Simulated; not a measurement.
## Run report: Ni3Ge, band-structure calculation

System: Ni3Ge (Pm-3m, 4 atoms in the cell).
Method: DFT r2SCAN, scalar-relativistic, plane waves, PAW, no spin polarisation.

The structure derives from a Materials Project entry. Figures and captions count atoms from 1; the log counts them from 0 in places.

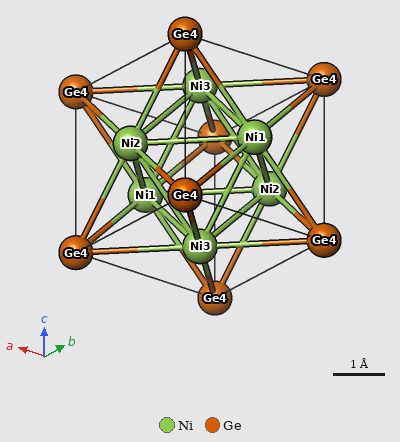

Fig. 1: The structure (ball-and-stick view of the cell of the calculation, seen at an oblique angle; atoms are numbered from 1 in the order of the input).

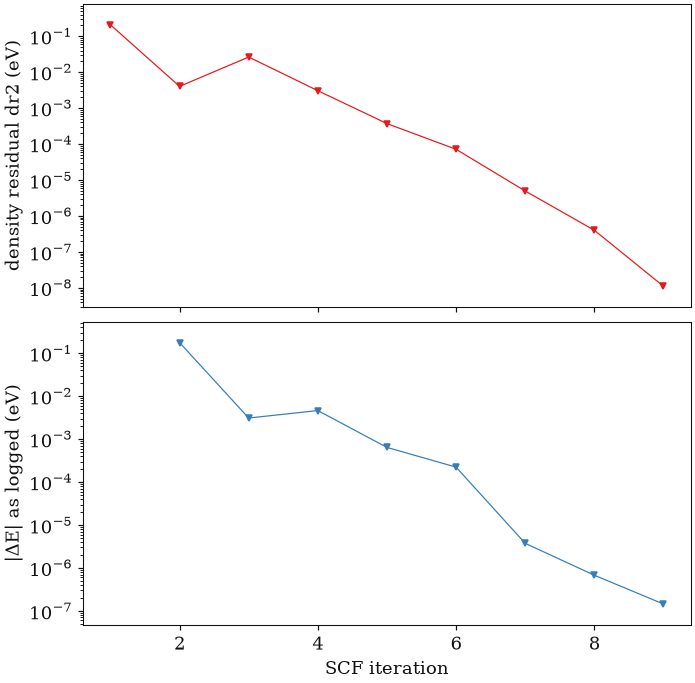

Fig. 2: Convergence of the self-consistent field: density residual dr2 and size of the energy change against the SCF iteration. The residual comes down, with one marked jump up, by a factor of about 7, at step 3.

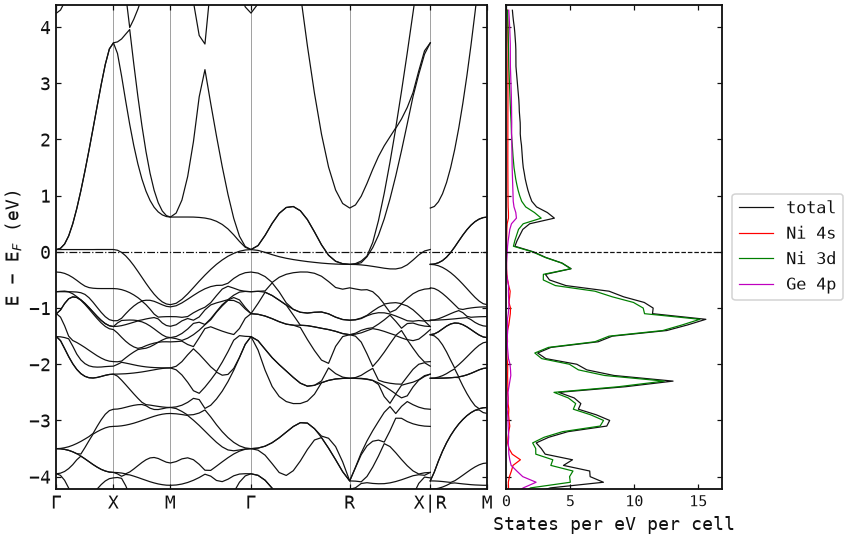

Fig. 3: Band structure along Γ–X–M–Γ–R–X|R–M and density of states (projected on Löwdin-orthogonalised atomic shells), with energies from the Fermi level. Bands cross the Fermi level: a metal at this level of theory.

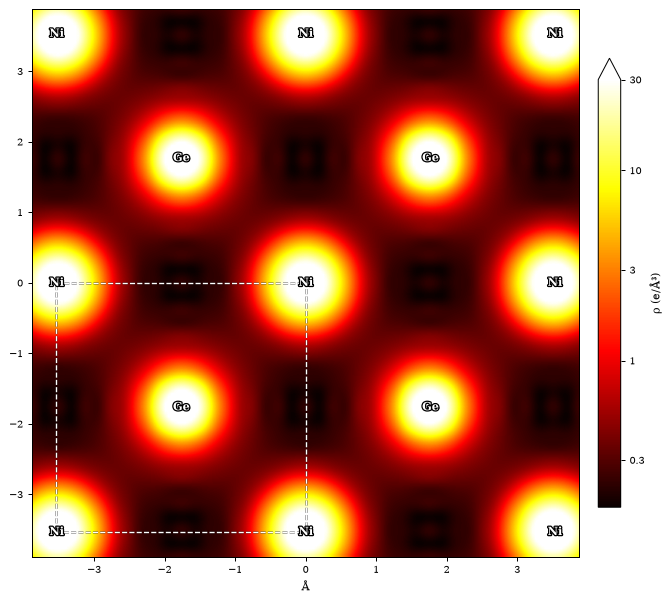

Fig. 4: Valence electron density on the (001) plane of the conventional cell. Ni–Ge (2.50 Å): ρ is about 0.36 e/Å³ halfway. Away from the nuclei the density in this plane falls to 0.17 e/Å³ at its lowest. The fields are those of the smooth PAW valence density.

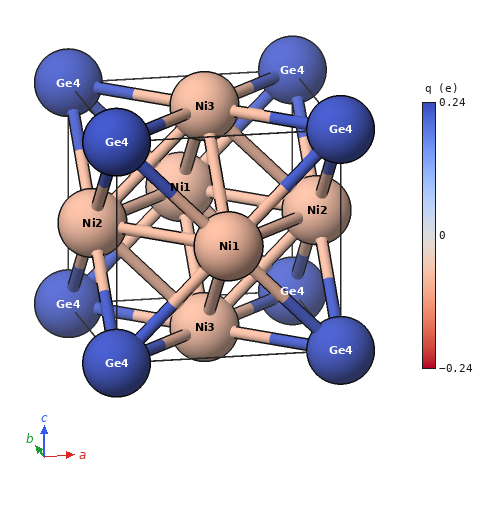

Fig. 5: Bader charges, as the colour of each atom (ball-and-stick view of the cell of the calculation, seen slightly off an axis; atoms are numbered from 1 in the order of the input). By element: Ni −0.08 and Ge +0.23 e.

The input and output of the run follow.

Input file
```yaml
crystal:
  lattice:
    - [3.5326168956, 0.0, 0.0]
    - [0.0, 3.5326168956, 0.0]
    - [0.0, 0.0, 3.5326168956]
  atoms:
    - { symbol: Ni, position: [0.5, 0.0, 0.5] }
    - { symbol: Ni, position: [0.0, 0.5, 0.5] }
    - { symbol: Ni, position: [0.5, 0.5, 0.0] }
    - { symbol: Ge, position: [0.0, 0.0, 0.0] }
basis:
  ecutwfc: 500
kpoints:
  mp_grid: { grid: [12, 12, 12] }
  band_path:
    path:
      - [[0.0, 0.0, 0.0], [0.0, 0.5, 0.0], [0.5, 0.5, 0.0], [0.0, 0.0, 0.0], [0.5, 0.5, 0.5], [0.0, 0.5, 0.0]]
      - [[0.5, 0.5, 0.5], [0.5, 0.5, 0.0]]
    npoints: 14
hamiltonian:
  xc: r2scan
scf:
  occupations: { method: gaussian, width: 0.1 }
  n_extra_bands: 10
output:
  forces: true
  stress: true
  eigenvalues: true
  populations: true
  dos: { projected: true, de: 0.02, nscf_kmesh: { grid: [18, 18, 18] } }
  bader: true
  write_density: true
  write_potential: true
  elf: true
  volumetric_format: npy
```

Launched with:
```bash
dft run input.yaml --threads 1 --pin off --max-ram 2560MiB --backend cpu --events-out ev --progress --plain --runs-dir out
```

Log
```
scf.n_extra_bands = 10 over 34 filled bands (N_el = 68.0): the run solves 44 bands
Engine: dft, x86_64-unknown-linux-gnu
Pseudopotentials: kind: paw
Pseudopotential: Ni, paw, valence charge 18, recommended cutoff 500 eV (meta_gga), Ni.paw
Pseudopotential: Ge, paw, valence charge 14, recommended cutoff 500 eV (meta_gga), Ge.paw
Functional definition: r2SCAN
  parameter k0 = 0.174
  parameter k1 = 0.065
  parameter a1 = 4.9479
  exchange = r2scan_x(k0 = k0, k1 = k1, a1 = a1)
  correlation = r2scan_c
Crystal: 4 atoms, lattice volume = 44.085 Å³
Basis set: ecut = 500 eV, 1141 PW (Γ), exchange–correlation on 108×108×108 points (64 copies of the dense FFT grid, shifted against one another)
Bands: 44, of which v1, the nominal top of the filled ones, is band 34 counted from 1 (33 counted from 0)
Symmetry: 48 space group operations
Space group: Pm-3m (ITA 221), of the structure as read, at distance tolerance 3.5e-5 Å
k-points: 84 of 1728
Non-local potential: Ni, projectors of the file, l = 0: 3, l = 1: 2, l = 2: 3, l = 3: 1
Non-local potential: Ge, projectors of the file, l = 0: 2, l = 1: 2, l = 2: 3, l = 3: 1
PAW form: soft (Blöchl's): semilocal exchange-correlation on the pseudo side does not see the compensation charge
PAW frozen core: Ni, regenerated for the run's functional (the file was generated under x = pbe(κ = 0.804, μ = 0.2195149727645171), c = pbe(β = 0.06672455060314922))
PAW frozen core: Ge, regenerated for the run's functional (the file was generated under x = pbe(κ = 0.804, μ = 0.2195149727645171), c = pbe(β = 0.06672455060314922))
PAW one-centre angular grid: Ni, 590 points (default); XC on 160 Gauss nodes
PAW one-centre angular grid: Ge, 590 points (default); XC on 160 Gauss nodes
Initial density: superposition of atomic densities (neutral atoms: chi_scale 0, normalization atom), corrected by the library's trained network
Initial wavefunctions: pseudopotential atomic-orbital guess
Functional: x = r2scan, c = r2scan; τ floored in thin density (d = 2e-4 eV/Å³)
SCF iter   1: F=—  HF=-21839.588213 eV  |F-HF|=—  |Δ(HF+E_count)|=         —  Δρ=2.57e-2  dr2=2.08e-1  dr2_τ=1.26e-1  ethr=1.77e-3  ⟨swp⟩=5.5  Hψ=13157  notcnv=0  defer=50
preconditioner: auto → Kerker (q_TF=auto, 2.933 Å⁻¹)  [metal: Δε(μ)=0.027 eV  Ē_g=16.188 eV  σ=0.100 eV  W_gap=0.15  n_scr=18 (ndim 8)  ℏωp=37.1 eV  f_vac=0.000  D(μ)=2.01/eV (n_scr^D=18)]
SCF iter   2: F=—  HF=-21839.765999 eV  |F-HF|=—  |Δ(HF+E_count)|=   1.78e-1  Δρ=5.18e-3  dr2=4.03e-3  dr2_τ=1.75e-3  ethr=3.06e-4  ⟨swp⟩=2.2  Hψ=7637  notcnv=0  defer=312
SCF iter   3: F=—  HF=-21839.762890 eV  |F-HF|=—  |Δ(HF+E_count)|=   3.11e-3  Δρ=8.63e-3  dr2=2.64e-2  dr2_τ=5.42e-5  ethr=5.93e-6  ⟨swp⟩=2.1  Hψ=6779  notcnv=0  defer=312
SCF iter   4: F=—  HF=-21839.758248 eV  |F-HF|=—  |Δ(HF+E_count)|=   4.64e-3  Δρ=4.02e-3  dr2=3.06e-3  dr2_τ=1.50e-5  ethr=5.93e-6  ⟨swp⟩=2.0  Hψ=6676  notcnv=0  defer=312
SCF iter   5: F=—  HF=-21839.758891 eV  |F-HF|=—  |Δ(HF+E_count)|=   6.43e-4  Δρ=1.40e-3  dr2=3.72e-4  dr2_τ=3.84e-6  ethr=4.50e-6  ⟨swp⟩=2.1  Hψ=4480  notcnv=0  defer=312
SCF iter   6: F=—  HF=-21839.759114 eV  |F-HF|=—  |Δ(HF+E_count)|=   2.23e-4  Δρ=4.27e-4  dr2=7.16e-5  dr2_τ=2.95e-7  ethr=5.48e-7  ⟨swp⟩=2.2  Hψ=5492  notcnv=0  defer=312
SCF iter   7: F=—  HF=-21839.759118 eV  |F-HF|=—  |Δ(HF+E_count)|=   3.74e-6  Δρ=1.15e-4  dr2=4.96e-6  dr2_τ=3.87e-8  ethr=1.05e-7  ⟨swp⟩=2.2  Hψ=4995  notcnv=0  defer=312
SCF iter   8: F=—  HF=-21839.759118 eV  |F-HF|=—  |Δ(HF+E_count)|=   6.76e-7  Δρ=3.45e-5  dr2=4.01e-7  dr2_τ=4.50e-9  ethr=7.29e-9  ⟨swp⟩=2.0  Hψ=6012  notcnv=0  defer=312
SCF iter   9: F=-21839.759119 eV  HF=-21839.759119 eV  |F-HF|=3.10e-9  |Δ(HF+E_count)|=   1.44e-7  Δρ=4.89e-6  dr2=1.11e-8  dr2_τ=7.74e-11  ethr=1.47e-10  ⟨swp⟩=14.5  Hψ=31439  notcnv=0
SCF 1 converged in 9 iterations: F = -21839.759119 eV  dr2 = 1.11e-8
  greatest PAW one-centre occupation: 1.001 electrons in one spin orbital (limit 2), on the Ni atom at site 2 (counted from 0), in its partial waves of l = 1
NSCF: frozen V_eff on 86 k-points
NSCF: frozen V_eff on 220 k-points
SCF converged after 9 iterations
Free energy (F): -21839.759119 eV
Harris-Foulkes:  -21839.759119 eV  (|F-HF|=3.10e-9)
Internal energy: -21839.748272 eV  (E = F + TS)
E sigma→0 (E₀):  -21839.753695 eV
Entropy (-TS):   -0.010846 eV (-2.712 meV/atom)
Fermi energy:    18.484017 eV
--- Per-component energies (eV) ---
  E_band       = -920.615209
  E_kinetic    = 966.625466
  E_local      = -12207.293493  (includes V_loc(G=0)·N_el)
  E_nonlocal   = 2350.921142
  E_hartree    = 5193.515565
  E_xc         = -307.614797
  E_vxc        = -422.325196  (∫ρ·V_xc dr)
  E_paw        = -6976.642095  (= ΣΔE_a)
  E_vpaw       = -2025.685436  (= ΣTr[D̂ρ^β])
  E_aug_tail   = 0.000699  (compensation charges beyond the density's cutoff)
  E_vtau       = 30.117394  (kinetic-family band-sum trace: ∫τ·v_τ [+ j·A + Jᵃ·Aᵃ] dr)
  E_ewald      = -10857.274789
  E_core_change = -1.985972  (= ΣΔE_core)
  E_smearing   = -0.010846  (= −TS)
  E_closure    = 0.000000  (closes the sum)
  Σ components = -21839.759119   (vs F -21839.759119, Δ=0.00e0)
--- Forces (eV/Å), atoms counted from 1 ---
  atom   1  Ni     0.00000000    -0.00000000    -0.00000000
  atom   2  Ni     0.00000000     0.00000000     0.00000000
  atom   3  Ni    -0.00000000    -0.00000000    -0.00000000
  atom   4  Ge    -0.00000000    -0.00000000    -0.00000000
  max |Σ_I F_I| component: 6.65e-29 eV/Å
--- Stress (GPa, compression-positive) ---
        0.000286      -0.000000       0.000000
       -0.000000       0.000286       0.000000
        0.000000       0.000000       0.000286
  P = ⅓ Tr σ = 0.0003 GPa (0.003 kbar)
--- Band table (eV; the first three rows and the last of 84) ---
  k-point 0: bands = ["-88.2723", "-88.2388", "-88.2388", "-47.2705", "-47.2705", "-47.2705", "-47.2157", "-47.2157", "-47.2157", "-47.0631", "-47.0631", "-47.0631", "-6.9142", "-6.9142", "-6.8994", "-6.8994", "-6.8994", "5.3702", "13.3825", "14.5353", "14.5353", "14.9822", "14.9822", "14.9822", "16.9765", "16.9765", "16.9765", "17.3836", "17.3836", "17.3836", "17.7749", "17.7749", "18.1253", "18.5245", "18.5245", "18.5245", "22.7334", "25.6091", "25.6091", "29.5344", "29.5344", "29.5344", "32.6947", "32.6947"]
  k-point 1: bands = ["-88.2718", "-88.2393", "-88.2388", "-47.2693", "-47.2693", "-47.2688", "-47.2161", "-47.2161", "-47.2158", "-47.0650", "-47.0639", "-47.0639", "-6.9139", "-6.9123", "-6.8994", "-6.8994", "-6.8993", "5.4527", "13.3930", "14.3782", "14.5912", "14.9641", "14.9641", "15.0031", "16.7149", "16.7149", "16.9524", "17.1089", "17.5977", "17.5977", "17.7749", "17.7830", "18.0917", "18.5246", "18.6633", "18.6633", "22.9871", "25.6039", "25.9147", "29.2612", "29.3321", "29.3321", "32.2491", "32.2491"]
  k-point 2: bands = ["-88.2703", "-88.2408", "-88.2388", "-47.2657", "-47.2657", "-47.2641", "-47.2173", "-47.2173", "-47.2161", "-47.0705", "-47.0663", "-47.0663", "-6.9130", "-6.9071", "-6.8995", "-6.8995", "-6.8990", "5.6962", "13.2596", "14.0334", "14.7528", "14.9040", "14.9040", "15.0629", "16.4231", "16.4231", "16.7072", "16.8836", "17.6803", "17.6803", "17.7058", "17.7708", "17.9952", "18.5249", "19.1589", "19.1589", "23.3697", "25.5887", "26.8199", "28.5788", "28.5788", "28.7454", "31.5422", "32.0204"]
  k-point 83: bands = ["-88.2498", "-88.2498", "-88.2498", "-47.2931", "-47.2931", "-47.2931", "-47.2229", "-47.1642", "-47.1642", "-47.1642", "-47.0327", "-47.0327", "-6.9133", "-6.9133", "-6.9133", "-6.8722", "-6.8722", "9.1238", "14.2588", "14.2588", "14.2588", "14.4083", "14.4083", "14.4083", "16.2340", "16.2340", "16.2340", "17.0105", "17.0105", "17.0105", "17.2675", "17.2675", "17.8444", "18.2615", "18.2615", "18.2615", "19.2642", "22.8850", "22.8850", "22.8850", "36.7664", "36.7664", "36.7664", "39.9479"]
--- Löwdin populations: 4 sites ---
  site symbol       q [e]
     0     Ni     17.6258
     1     Ni     17.6258
     2     Ni     17.6258
     3     Ge     14.5180
  spilling = 0.008892 (of n_electrons = 68.000000)
--- Bader charges: 4 sites ---
  site symbol  charge [e]  shift [e]
     0     Ni     -0.0752     0.0017
     1     Ni     -0.0752     0.0017
     2     Ni     -0.0752     0.0017
     3     Ge      0.2257     0.0050
  estimated error of the sums over rays = 3.4e-4 e
```

File bader_charges.tsv
```
# site	symbol	x_ang	y_ang	z_ang	partial_charge_e	electrons	volume_ang3	relative_density_drop	shared_charge_e	partial_wave_shift_e
# quadrature_error_electrons = 3.4e-4
0	Ni	1.7663	0.0000	1.7663	-0.07524	28.07524	10.60	-	-0.07524	0.00168
1	Ni	0.0000	1.7663	1.7663	-0.07524	28.07524	10.60	-	-0.07524	0.00168
2	Ni	1.7663	1.7663	0.0000	-0.07524	28.07524	10.60	-	-0.07524	0.00168
3	Ge	0.0000	0.0000	0.0000	0.22571	31.77429	12.29	-	0.22571	0.00505
```

File populations.tsv
```
# site	symbol	l	j	q
# orbitals = lowdin
# n_electrons = 68.000000
# spilling = 0.008892
0	Ni	0_3S	-	1.992221
0	Ni	0_4S	-	0.712036
0	Ni	1_3P	-	5.996277
0	Ni	2_3D	-	8.925255
1	Ni	0_3S	-	1.992221
1	Ni	0_4S	-	0.712036
1	Ni	1_3P	-	5.996277
1	Ni	2_3D	-	8.925255
2	Ni	0_3S	-	1.992221
2	Ni	0_4S	-	0.712036
2	Ni	1_3P	-	5.996277
2	Ni	2_3D	-	8.925255
3	Ge	0_4S	-	1.516570
3	Ge	1_4P	-	3.003812
3	Ge	2_3D	-	9.997583
```

Results in brief

| quantity | value |
| --- | --- |
| outcome | converged |
| space group (tolerance 0.01 Å) | Pm-3m (221) |
| electrons treated | 68 |
| free energy | −21839.7591 eV |
| Fermi energy | 18.484 eV |
| gap on the k-point mesh | none (metallic) |
| pressure | 0.00 GPa |
| largest force (length of the vector) | under 0.001 eV/Å |
| hardware | 1 thread of AMD EPYC (Zen 3), 189 GiB of memory available, shared host |
| wall time | 3.1 min |
| peak memory | 0.64 GiB |

Remarks

The run has no spin polarisation, so a magnetic state may lie lower.
